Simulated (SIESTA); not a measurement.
## A series of single points on Bi

System: Bi (4 atoms in the cell).
Method: Kohn-Sham DFT of a periodic cell, PBE, PseudoDojo 0.4 standard, converted to PSML, no spin polarisation (SIESTA 5.4.2).

The 7 runs differ only in the geometry, by an even scaling of the cell at fixed fractional positions. The structure derives from a Materials Project entry.

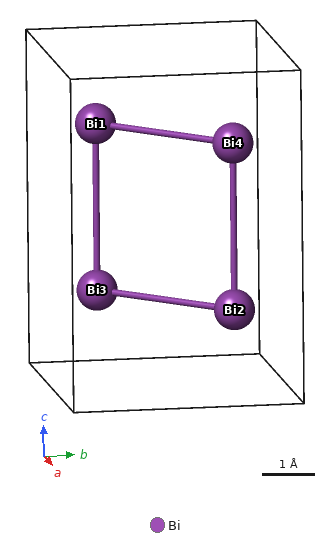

Figure 1. The structure of run 4 (ball-and-stick view of the cell of the calculation, seen slightly off an axis; atoms are numbered from 1 in the order of the input).

**Input of run 4**
```
SystemName                      Bi
SystemLabel                     Bi
NumberOfSpecies                 1
NumberOfAtoms                   4
%block ChemicalSpeciesLabel
  1  83 Bi
%endblock ChemicalSpeciesLabel

LatticeConstant                 1.0 Ang
%block LatticeVectors
     4.6584121839     0.0000000000     0.0000000000
     0.0000000000     4.5263885800     0.0000000000
    -0.3459734563     0.0000000000     6.5119480672
%endblock LatticeVectors
AtomicCoordinatesFormat         Fractional
%block AtomicCoordinatesAndAtomicSpecies
     0.2513749200     0.2500000000     0.7487333800  1  Bi
     0.7486250800     0.7500000000     0.2512666200  1  Bi
     0.2498876900     0.2500000000     0.2488803300  1  Bi
     0.7501123100     0.7500000000     0.7511196700  1  Bi
%endblock AtomicCoordinatesAndAtomicSpecies

%block kgrid.MonkhorstPack
    6   0   0  0.0
    0   6   0  0.0
    0   0   4  0.0
%endblock kgrid.MonkhorstPack
XC.Functional                   GGA
XC.Authors                      PBE
PAO.BasisSize                   DZP
PAO.EnergyShift                 0.003 Ry
Mesh.Cutoff                     500 Ry
OccupationFunction              FD
ElectronicTemperature           0.05 eV
MaxSCFIterations                120
SCF.MustConverge                false
SCF.Mixer.Method                Pulay
SCF.Mixer.Weight                0.25
SCF.Mixer.History               8
SCF.DM.Tolerance                5.0e-05
SCF.H.Tolerance                 1.0e-03 eV
WriteForces                     true
Charge.Mulliken                 end
Charge.Hirshfeld                end
Charge.Voronoi                  end
SaveRho                         true
SaveElectrostaticPotential      true
%block PAO.Basis
  Bi 4
  n=6 0 2
    5.784 0.000
  n=6 1 2
    8.130 0.000
  n=5 2 2
    3.882 0.000
  n=6 2 1
    8.130
%endblock PAO.Basis
```

Command:
```bash
siesta < Bi.fdf > Bi.out 2>&1
```

Lattice vectors (Å) and fractional positions of run 4:
```
   4.658412    0.000000    0.000000
   0.000000    4.526389    0.000000
  -0.345973    0.000000    6.511948
Bi  0.251375  0.250000  0.748733
Bi  0.748625  0.750000  0.251267
Bi  0.249888  0.250000  0.248880
Bi  0.750112  0.750000  0.751120
```

Run 5 has the same physical settings and fractional positions; its lattice vectors (Å) are:
```
   4.689263    0.000000    0.000000
   0.000000    4.556366    0.000000
  -0.348265    0.000000    6.555075
```

**Results, with one run withheld**

| run | volume per atom (Å³) | free energy per atom, from the lowest run given (meV) | pressure (GPa) |
| --- | --- | --- | --- |
| 1 | 32.268 | 45.11 | 5.14 |
| 2 | 32.954 | 26.23 | 3.74 |
| 3 | 33.641 | 12.80 | 2.56 |
| 4 | 34.327 | 4.30 | 1.44 |
| 5 | 35.014 | ? | ? |
| 6 | 35.700 | 0.00 | −0.35 |
| 7 | 36.387 | 3.30 | −1.16 |

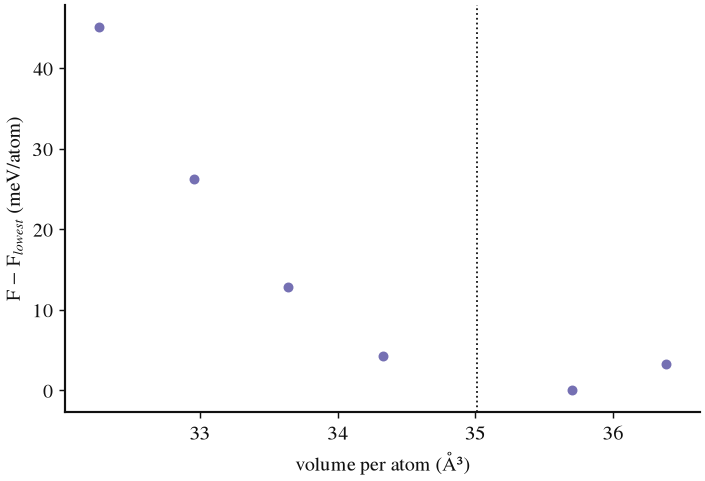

Figure 2. Free energy per atom of the runs given; the dotted line marks run 5.

Fit the runs given and predict run 5.

A cubic polynomial in V^(−2/3) (the Birch–Murnaghan form), fitted to the 6 runs given, misses them by at most 0.01 meV per atom. With x = V^(−2/3) − 0.09498 Å⁻², it reads F = 5.9246 + 5730.3 x + 1.3144e+06 x² + 5.2739e+06 x³ (meV per atom). At run 5 it gives 0.19 meV per atom, and the run itself gives 0.26. The slope of the fit gives a pressure −dF/dV of 0.49 GPa there, and the run prints 0.49 GPa. The fit has its minimum at 35.390 Å³ per atom, where V d²F/dV² gives 44.3 GPa. Cell shape and fractional positions are held, so this is the stiffness under even scaling; the relaxed bulk modulus wasn't computed.

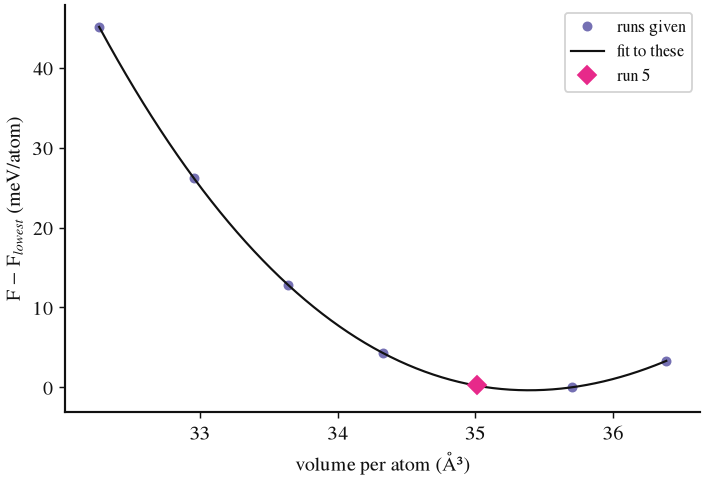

Figure 3. The fit and the withheld run.

**Some lines of the output (run 5)**
```
[...]
outcell: Cell volume (Ang**3)        :    140.0557
stepf: Fermi-Dirac step function
siesta: Etot    =     -8929.189636
siesta: FreeEng =     -8929.213338
        iscf     Eharris(eV)        E_KS(eV)     FreeEng(eV)     dDmax    Ef(eV) dHmax(eV)
siesta: E_KS(eV) =            -8929.3052
siesta: E_KS - E_eggbox =     -8929.3052
siesta: Etot    =     -8929.305228
siesta: FreeEng =     -8929.329134
siesta:         Fermi =      -4.079555
siesta: Cell volume =        140.055719 Ang**3
    Orbital volume contribution        =           4.872506 eV
```

Notes: Points of doubt noted for this run: mulliken charges of long orbitals. Spin–orbit coupling is left out, which matters for Bi. With a small basis of atomic orbitals these values can differ much from converged plane-wave results.

Cost: 7 timed runs behind this (PBE single point; inputs of 4 atoms) needed 50 to 60 s of wall time each (median 57 s), on one thread of Arm Neoverse V1. The hosts were shared with other jobs, which can slow a run.
